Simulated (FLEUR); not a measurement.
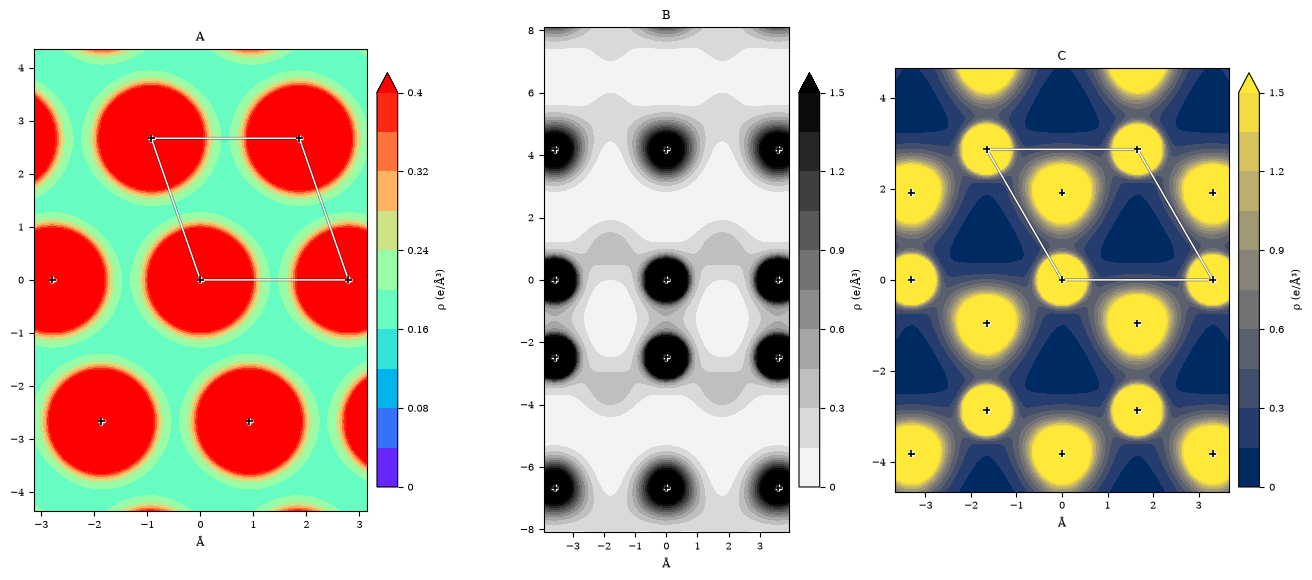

The total electron density of 3 systems, each on a plane through atoms (crosses mark nuclei in the plane).

These are results of Kohn-Sham DFT of a periodic cell, PBE, all-electron (FLEUR MaX-R8.1 (later development tree)), not measurements.

System 1: Ti, the (001) plane of the conventional cell. Space group P-1; changed on purpose from its base cell (cell strained at random at fixed volume).

```
Ti
1.0
     1.61979    1.60080    1.61436
    -1.60454   -1.64447    1.64278
     1.66514   -1.66141   -1.59911
Ti
1
Direct
  0.00000 0.00000 0.00000
```

System 2: AlN, the (001) plane of the conventional cell. Space group P6₃/mmc; a cell that goes back to a database of computed crystals (as listed there, or changed since), not necessarily the ambient phase.

```yaml
crystal:
  lattice:
    - [3.31212, 0.00000, 0.00000]
    - [-1.65606, 2.86838, 0.00000]
    - [0.00000, 0.00000, 4.18756]
  atoms:
    - { symbol: Al, position: [0.66667, 0.33333, 0.25000] }
    - { symbol: Al, position: [0.33333, 0.66667, 0.75000] }
    - { symbol: N, position: [0.66667, 0.33333, 0.75000] }
    - { symbol: N, position: [0.33333, 0.66667, 0.25000] }
```

System 3: GaS, the (010) plane of the conventional cell. Space group P6₃/mmc.

```cif
data_structure
_symmetry_space_group_name_H-M 'P 1'
_symmetry_Int_Tables_number 1
_cell_length_a 3.5850
_cell_length_b 3.5850
_cell_length_c 15.5000
_cell_angle_alpha 90.000
_cell_angle_beta 90.000
_cell_angle_gamma 120.000
_cell_volume 172.52
loop_
_atom_site_label
_atom_site_type_symbol
_atom_site_fract_x
_atom_site_fract_y
_atom_site_fract_z
_atom_site_occupancy
Ga1 Ga 0.66667 0.33333 0.83000 1
Ga2 Ga 0.33333 0.66667 0.33000 1
Ga3 Ga 0.66667 0.33333 0.67000 1
Ga4 Ga 0.33333 0.66667 0.17000 1
S1 S 0.66667 0.33333 0.40000 1
S2 S 0.33333 0.66667 0.90000 1
S3 S 0.66667 0.33333 0.10000 1
S4 S 0.33333 0.66667 0.60000 1
```

Match each panel to its system.

Panel A is system 1, Ti: the plane holds Ti. Ti–Ti (2.79 Å): ρ is about 0.2 e/Å³ halfway. Panel B is system 3, GaS: the plane holds Ga and S. Ga–Ga (2.48 Å): ρ at the midpoint is about 0.44 e/Å³. Panel C is system 2, AlN: the plane holds Al and N. Al–N (1.91 Å): ρ at the midpoint is about 0.67 e/Å³.

Cost: 3 timed runs behind this (PBE single point) took 57 s to 18 min of wall time each, on one thread of Arm Neoverse V2 or Intel Xeon Platinum 8488C (Sapphire Rapids). Launch command of the longest: `inpgen -f crystal.txt -profile fastHighL; fleur_MPI`. The hosts were shared with other jobs, which can slow a run.
